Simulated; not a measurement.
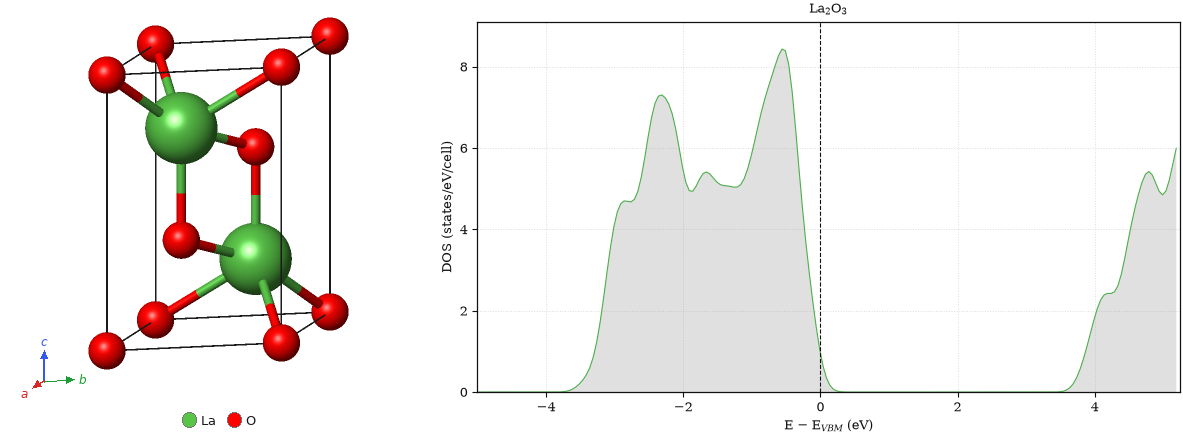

Describe the figure.

Density of states of La$_{2}$O$_{3}$, space group P-3m1 (No. 164), 5 atoms in the cell, hydrostatic strain −4.0%, beside the structure. Computed with an electronic-structure code: DFT, PBE, plane waves, PAW, no spin polarisation, 12×12×4 k mesh, 420 eV cutoff, Fermi-Dirac smearing of 0.02 eV. Energies are counted from the top of the valence band. The curve is built from the levels of the k mesh with Gaussians 0.3 eV wide, which also blur the band edges.

There is a gap; over the k points computed it is 3.79 eV (indirect; the smallest direct gap is 3.91 eV). The upper group of valence states starts about 3.5 eV under the valence-band top, with a gap beneath it; it holds about 18 electrons a cell.

The cell is at 21 GPa in this functional.

Cost: the PBE single point behind this (5 atoms in its input) needed 4.2 s of wall time on 2 threads of AMD EPYC 7R13 (Zen 3), with a peak memory of 0.63 GiB. The host was shared, and the program was a development build.
